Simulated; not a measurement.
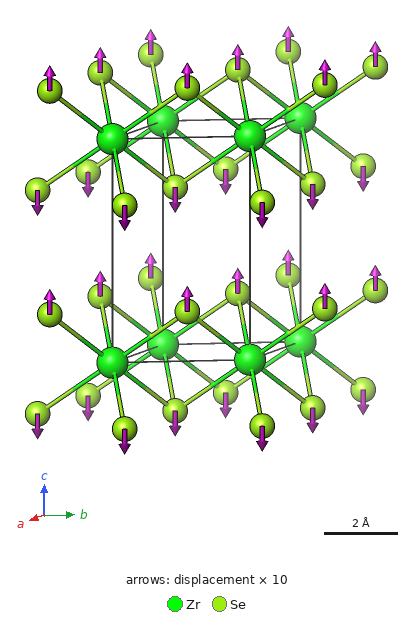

A relaxation of crystalline ZrSe2 (a generated structure, set up in P-3m1). The starting structure is drawn; purple arrows show the displacements (the part carried along by the change of the cell is left out), magnified 10 times.

Style: ball-and-stick. Shown: the cell of the calculation, slightly off an axis.

Case: S → Se on all its sites, cell and atoms relaxed.

Method: DFT PBEsol, scalar-relativistic, plane waves, PAW.

Input file:
```yaml
crystal:
  lattice:
    - [3.815423094, 0.0, 0.0]
    - [-1.907711547, 3.3042533256, 0.0]
    - [0.0, 0.0, 6.1919438159]
  atoms:
    - { symbol: Zr, position: [0.0, 0.0, 0.0] }
    - { symbol: Se, position: [0.6666666667, 0.3333333333, 0.7531560945] }
    - { symbol: Se, position: [0.3333333333, 0.6666666667, 0.2468439055] }
basis:
  ecutwfc: 420
kpoints:
  mp_grid: { grid: [12, 12, 6] }
hamiltonian:
  xc: pbesol
scf:
  occupations: { method: gaussian, width: 0.02 }
output:
  forces: true
  stress: true
  eigenvalues: true
relax:
  adjacent_minimum: "off"
  f_tol: 0.01
  max_steps: 60
  cell: { stress_tol: 0.1 }
```

Command:
```bash
dft run input.yaml --threads 1 --pin off --max-ram 2560MiB --backend cpu --events-out ev --progress --plain --runs-dir out
```

Describe the change and its energy.

Answer. The energy falls by 36.1 meV per cell of the calculation in 3 accepted moves (5 points after the start). Largest force component: 0.2 eV/Å at the start, 0.00055 eV/Å at the end. Pressure: −1.08 GPa at the start and −0.01 GPa at the end. The line search rejected the trial step at point 1 of the run, counted from 0. The SCF was repeated once at an unchanged geometry on a basis and grid sized afresh for the cell, which shifted the energy by 0.4 meV per cell of the calculation at most. The largest moves relative to the cell, 0.072 Å, are those of Se2 and Se3. Se2 goes along −c. Zr stays in place. The volume changes by −5.2 %, with a = b 3.815 → 3.729 Å (−2.3 %), c 6.192 → 6.141 Å (−0.8 %). Among the contacts that change: Zr1–Se2 2.681 → 2.675 Å. Bond angles that change, for instance: Se2–Zr1–Se2 90.7° → 88.4°, Zr1–Se3–Zr1 90.7° → 88.4°, Se2–Zr1–Se3 89.3° → 91.6°. The space group stays P-3m1 (No. 164).

Run time: a run of the PBEsol cell relaxation behind this (3 atoms in its input) took 34 s (wall time) on one thread of Intel Xeon 6975P-C (Granite Rapids), with a peak memory of 0.54 GiB. The host was shared with other jobs. The program was a development build.
